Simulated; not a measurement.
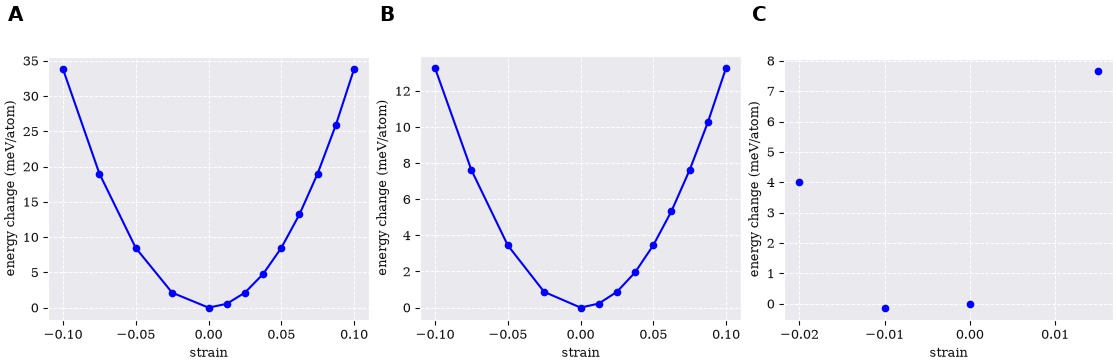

Each panel shows the energy change against strain for one of these solids: NbN, P6_3/mmc (No. 194), 10.6 Å³/atom, strain pattern [0, 1, 0, 0, 0, 0]; SnO, Pmn2_1 (No. 31), 18.4 Å³/atom, strain pattern [0, 0, 0, 1, 0, 0]; ZrS, Fm-3m (No. 225), 18.1 Å³/atom, strain pattern [0, 0, 0, 1, 0, 0].

Computed with an electronic-structure code: homogeneous strain of a crystal along one Voigt pattern with engineering shear, fractional coordinates fixed, by plane-wave density functional theory with PAW datasets, free energies less that of the undisturbed cell; scalar-relativistic. Level: PBEsol, no spin polarisation.

Q: Which panel belongs to which solid?

A: A is SnO (energy change from 0.00 meV/atom to 33.81 meV/atom); B is ZrS (energy change from 0.00 meV/atom to 13.27 meV/atom); C is NbN (energy change from −0.13 meV/atom to 7.67 meV/atom).

For NbN, limits of the calculation: reference crystal is not relaxed.

For ZrS, limits of the calculation: reference crystal is not relaxed.

Run times: 22 of the runs behind this (PBEsol single point; inputs of 2 to 4 atoms) took 6 to 27 s of wall time each (median 12 s), on one thread of Arm Neoverse V1 (where recorded). Some hosts were shared, so the times are rough. The program was a development build.
